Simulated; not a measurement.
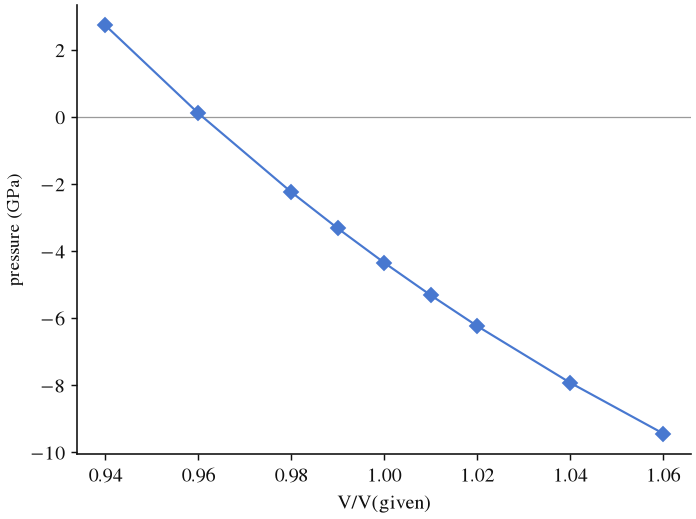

The plot gives the computed pressure against V/V(given).

Calculation: periodic Kohn-Sham DFT of a crystal at fixed atoms, scaled to the stated factor times the given cell; pressure positive in compression, energy less spherical unpolarised free atoms. Level: LDA.

For which of these solids was it computed?
A. LaP, Fm-3m (No. 225), 27.3 Å³/atom
B. TaC, Fm-3m (No. 225), 11.0 Å³/atom
C. ScS, Fm-3m (No. 225), 17.2 Å³/atom

Answer. C, ScS: pressure from −9.4 GPa to 2.7 GPa. The others give: TaC, pressure from −25.6 GPa to 4.7 GPa; LaP, pressure from −5.671 GPa to 1.616 GPa.

For LaP, limits of the calculation: no spin-orbit coupling on heavy atoms.

For ScS, limits of the calculation: PAW files made with PBE.

For TaC, limits of the calculation: no spin-orbit coupling on heavy atoms.

Timing: 18 timed runs behind this (inputs of 2 atoms) needed 2.4 to 30 s of wall time each (median 4 s), on one thread of Arm Neoverse V2 or Intel Xeon 6975P-C (Granite Rapids). The hosts were shared with other jobs. The program was a development build.
